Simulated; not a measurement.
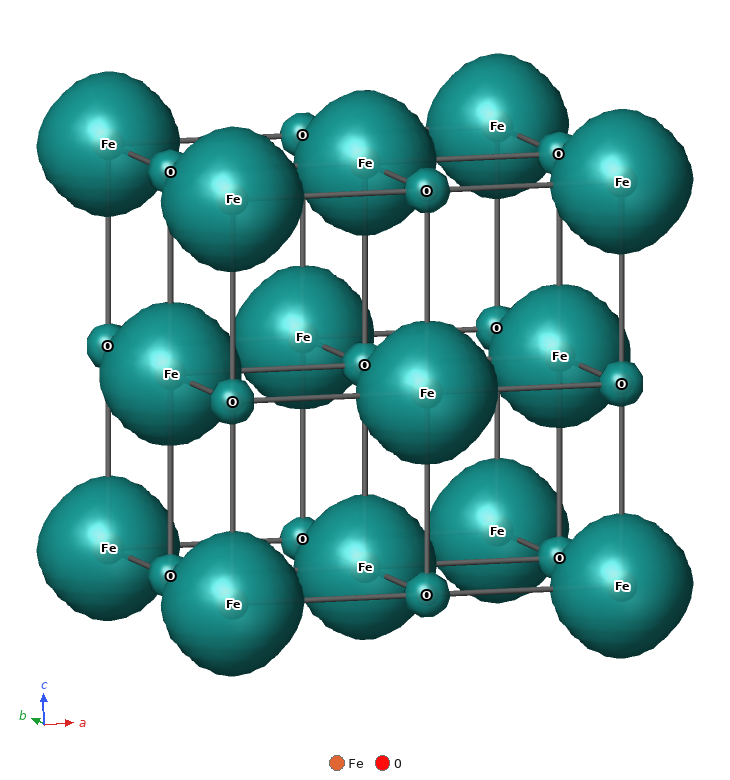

FeO. Isosurfaces of the spin density at +0.5 (teal) and −0.5 e/Å³ (pink), seen slightly off an axis. Sticks mark near contacts.

Space group Fm-3m; spin-polarised.

These are results of an electronic-structure code, DFT PBEsol, scalar-relativistic, plane waves, PAW, not measurements.

In a PAW calculation such maps are meaningful between the atoms, not at the nuclei.

Question: Describe the spin distribution.

Answer: The largest spin moments sit on Fe: +3.4 μB (×4) in one cell of 8 atoms, with smaller moments on other sites: O (up to +0.34 μB): parallel main moments, as the calculation's own cell holds one site of this kind. The cell of the calculation (2 atoms) carries 4.0 μB of net spin moment. Only one sign reaches the isovalue.

A run of the PBEsol cell relaxation behind this (2 atoms in its input) took 4.3 min (wall time) on one thread of Intel Xeon at 2.5 GHz (Skylake/Cascade Lake), with a peak memory of 0.66 GiB. The host was shared, and the program was a development build.
